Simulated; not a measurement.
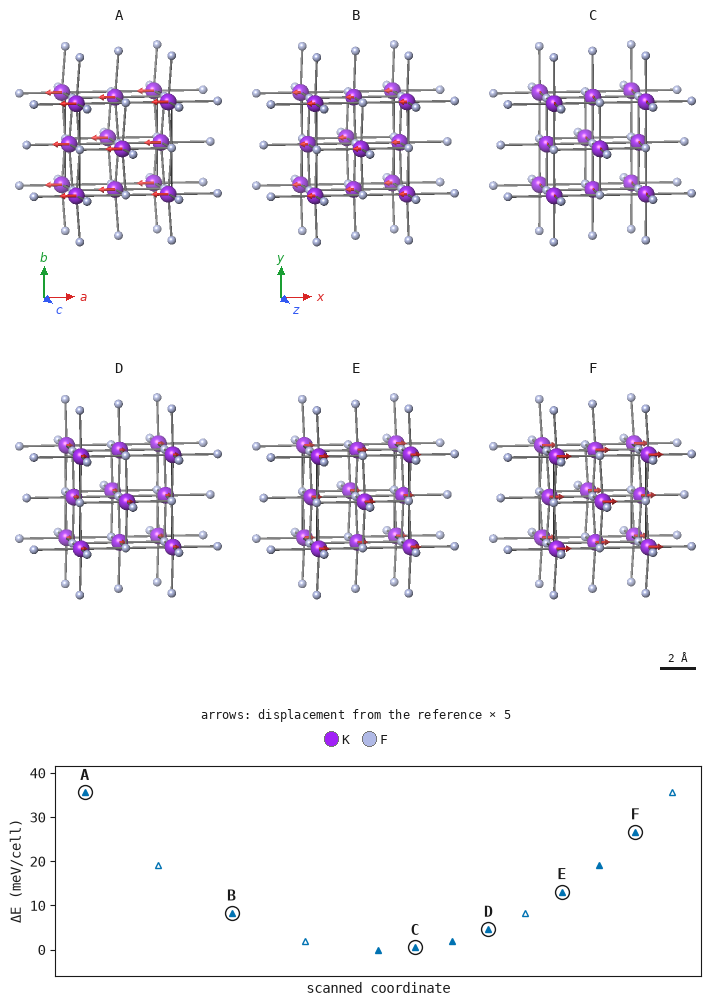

Frames of a one-coordinate scan of a crystal of KF (Fm-3m). Hollow markers are points alike by symmetry, not computed again. A ball-and-stick model of the conventional cell (4 times the calculation's cell), seen along the c axis, with a slight tilt. Red arrows: displacements from the reference. Lengths and directions refer to the drawn axes.

All numbers below come from DFT r2SCAN, scalar-relativistic, plane waves, PAW. Settings: plane-wave cutoff 500 eV; k-point mesh 8 × 8 × 8; occupations gaussian; smearing width 0.05 eV; no spin polarisation. Energies (free energies at the smearing named) are counted from the cell as listed in its source, which wasn't relaxed.

Which coordinate changes from frame to frame?

The whole K sublattice is shifted rigidly, along Cartesian [1 0 0], all else fixed. In the frames the displacement is −0.20 Å (A), −0.10 Å (B), 0.025 Å (C), 0.075 Å (D), 0.125 Å (E), 0.175 Å (F). The lowest computed point lies at the displacement 0.00 Å (0.0 meV/cell). A fit over the points gives a curvature at zero of about 1.6 eV/Å² per cell. The well is symmetric. At the highest point the shortest interatomic distance is 2.47 Å, against 2.67 Å in the reference. The distortion takes the space group from Fm-3m to I4mm.

Timing: 9 of the runs behind this (r2SCAN single point; inputs of 2 atoms) took 2.5 to 8 s of wall time each (median 6.2 s), on one thread of Arm Neoverse V1. Launch command: `dft run input.yaml --threads 1 --pin off --max-ram 2560MiB --backend cpu --events-out ev --progress --plain --runs-dir out`. The hosts were shared, so the times are rough. The program was a development build.
